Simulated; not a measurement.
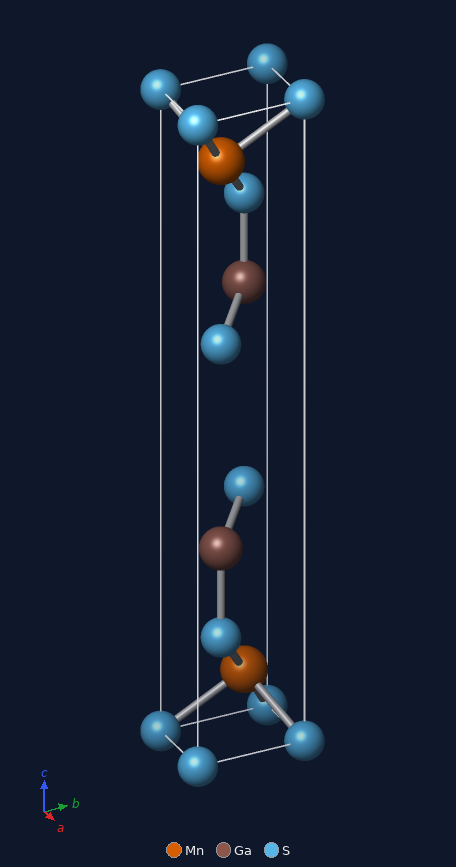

Ball-and-stick representation of a periodic structure, projected slightly off an axis. The lines enclose the conventional unit cell; boundary atoms appear with their images. Cell: a = 3.62 Å, b = 3.62 Å, c = 16.04 Å, α = 90.00°, β = 90.00°, γ = 120.00°.

The model was built from a structure listed in the Materials Project. The crystal was then opened or pressed together across a cut. An electronic-structure calculation with the program was run on it.

### Describe the crystal.

It has the composition Mn₂Ga₂S₅. The structure has P-3m1 (No. 164) symmetry and a primitive hexagonal lattice. Atoms per cell: 9 (2 Mn, 2 Ga, 5 S). Mn bonds to six S in an octahedral arrangement at about 2.5 Å. Ga bonds to four S in a distorted tetrahedral arrangement at about 2.2 to 2.3 Å. S takes three kinds of site: 1a with six Mn in an octahedral arrangement at about 2.5 Å; 2d with three Mn and one Ga (about 2.5 Å to Mn, 2.2 Å to Ga); 2d with three Ga in a trigonal pyramidal arrangement at about 2.3 Å. The contacts within bonding distance build Mn2Ga2S5 layers parallel to (001).

Theory: DFT PBE+D3(BJ), scalar-relativistic, plane waves, PAW. Numerical settings: plane waves to 420 eV, k-points about 0.17 Å⁻¹ apart, Gaussian smearing of 0.15 eV, collinear spins.

### Which atoms carry magnetic moments in this run, and how do they order?

The state reached is ferromagnetic. Sizes: Mn 3.9 μB; net moment 8.9 μB in the run's cell of 9 atoms.

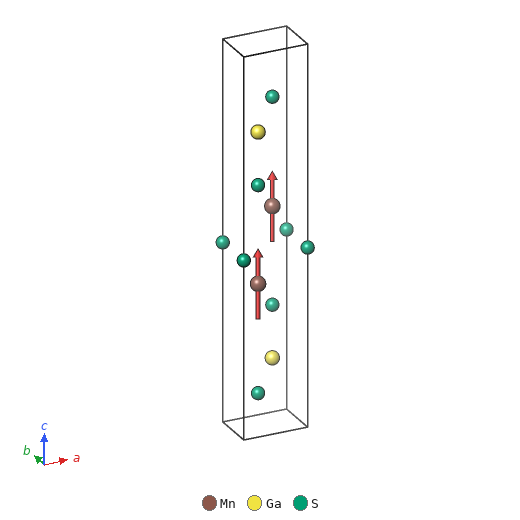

Site moments above 0.25 μB as arrows, small induced ones on non-metal atoms left out (red along the largest or up, blue against, purple across). The run's cell of 9 atoms is drawn, so axes and origin can differ from the first picture.

### Classify it as metallic or gapped, with the value.

No gap: in this calculation bands cross the Fermi level.

### Are forces and stress small enough to call this relaxed?

No. The largest force is 0.10 eV/Å, on S. The pressure is -0.1 GPa, close to zero. The stress isn't hydrostatic: its largest component is 0.3 GPa in size.

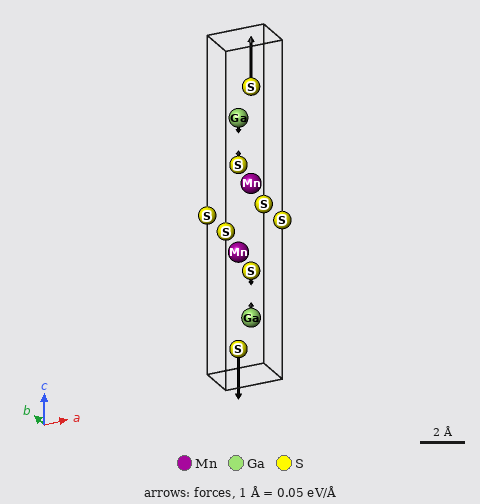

The forces as arrows. The run's cell of 9 atoms is drawn, so axes and origin can differ from the first picture.

Timing: the PBE+D3(BJ) single point behind this (9 atoms in its input) took 79 s of wall time on 2 threads of Arm Neoverse V1, with a peak memory of 0.97 GiB. The command was `dft run input.yaml --threads 2 --pin off --max-ram 5120MiB --backend cpu --events-out ev --progress --plain --runs-dir out`. The host was shared, so the time is rough. The program was a development build.
